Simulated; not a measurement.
Input file:

```
crystal:
  lattice:
    - [9.507, 0.0, 0.0]
    - [-3.169, 5.4888690092, 0.0]
    - [0.0, 0.0, 12.324]
  atoms:
    - { symbol: Mo, position: [0.1111111111, 0.3333333334, 0.25] }
    - { symbol: Mo, position: [0.1111111111, 0.8333333334, 0.25] }
    - { symbol: Mo, position: [0.4444444444, 0.3333333334, 0.25] }
    - { symbol: Mo, position: [0.4444444444, 0.8333333334, 0.25] }
    - { symbol: Mo, position: [0.7777777778, 0.3333333334, 0.25] }
    - { symbol: Mo, position: [0.7777777778, 0.8333333334, 0.25] }
    - { symbol: Mo, position: [0.2222222222, 0.1666666666, 0.75] }
    - { symbol: Mo, position: [0.2222222222, 0.6666666666, 0.75] }
    - { symbol: Mo, position: [0.5555555556, 0.1666666666, 0.75] }
    - { symbol: Mo, position: [0.5555555556, 0.6666666666, 0.75] }
    - { symbol: Mo, position: [0.8888888889, 0.1666666666, 0.75] }
    - { symbol: Mo, position: [0.8888888889, 0.6666666666, 0.75] }
    - { symbol: Te, position: [0.1111111111, 0.3333333334, 0.623] }
    - { symbol: S, position: [0.1111111111, 0.8333333334, 0.623] }
    - { symbol: S, position: [0.4444444444, 0.3333333334, 0.623] }
    - { symbol: S, position: [0.4444444444, 0.8333333334, 0.623] }
    - { symbol: S, position: [0.7777777778, 0.3333333334, 0.623] }
    - { symbol: S, position: [0.7777777778, 0.8333333334, 0.623] }
    - { symbol: S, position: [0.2222222222, 0.1666666666, 0.123] }
    - { symbol: S, position: [0.2222222222, 0.6666666666, 0.123] }
    - { symbol: S, position: [0.5555555556, 0.1666666666, 0.123] }
    - { symbol: S, position: [0.5555555556, 0.6666666666, 0.123] }
    - { symbol: S, position: [0.8888888889, 0.1666666666, 0.123] }
    - { symbol: S, position: [0.8888888889, 0.6666666666, 0.123] }
    - { symbol: S, position: [0.1111111111, 0.3333333334, 0.877] }
    - { symbol: S, position: [0.1111111111, 0.8333333334, 0.877] }
    - { symbol: S, position: [0.4444444444, 0.3333333334, 0.877] }
    - { symbol: S, position: [0.4444444444, 0.8333333334, 0.877] }
    - { symbol: S, position: [0.7777777778, 0.3333333334, 0.877] }
    - { symbol: S, position: [0.7777777778, 0.8333333334, 0.877] }
    - { symbol: S, position: [0.2222222222, 0.1666666666, 0.377] }
    - { symbol: S, position: [0.2222222222, 0.6666666666, 0.377] }
    - { symbol: S, position: [0.5555555556, 0.1666666666, 0.377] }
    - { symbol: S, position: [0.5555555556, 0.6666666666, 0.377] }
    - { symbol: S, position: [0.8888888889, 0.1666666666, 0.377] }
    - { symbol: S, position: [0.8888888889, 0.6666666666, 0.377] }
kpoints:
  mp_grid: { grid: [3, 4, 2] }
scf:
  occupations: { method: fermi_dirac, width: 0.01 }
hamiltonian:
  xc: pbe
  pseudopotentials: { kind: paw }
output:
  forces: true
  stress: true
  populations: true
  efg:
    quadrupole_moments_barn: { Mo: -0.022, S: -0.0694 }
    contact_densities: true
  write_density: true
  write_potential: true
  elf: true
  volumetric_format: npy
relax:
  f_tol: 0.03
  max_steps: 40
```

Run with:

```sh
dft run input.yaml --threads 4 --pin off --max-ram 8192MiB --backend cpu --events-out ev --progress --plain --runs-dir out
```

The fields are those of the run's last geometry, not of the input's.

Computed pressure about 3 GPa in this cell; computed without spin polarisation.

Computed with an electronic-structure code, DFT, PBE, plane-wave PAW, default files, scalar-relativistic.

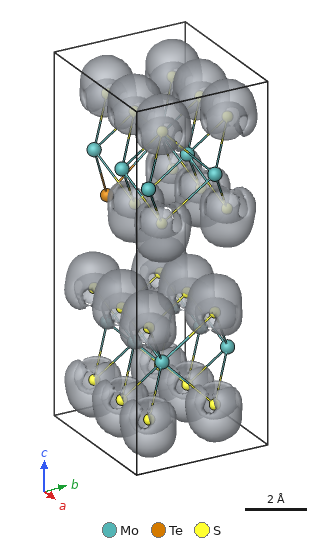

TeMo$_{12}$S$_{23}$ (cell with a defect). Isosurface of the ELF at 0.8 (grey), seen slightly off an axis. Only the valence region is drawn (cores and ρ < 0.01 e/Å³ removed). Sticks mark near contacts.

**What do the ELF domains correspond to?**

At this value the surface marks out 23 regions wrapped around S (the valence shell of each), counted in one cell of 36 atoms. Regions shared between cells count once. Along the contacts the grid gives the following. Mo–S (2.40 Å): the ELF peaks at about 0.85 in the valence shell of S, 0.8 Å from its nucleus, and is about 0.45 at the midpoint. Te–Mo (2.69 Å): the ELF is about 0.55 at the midpoint.

Timing: the run behind this (36 atoms in its input) took 8.5 min on 4 threads of Arm Neoverse V1, with a peak memory of 3.5 GiB. The host was shared, and the program was a development build.
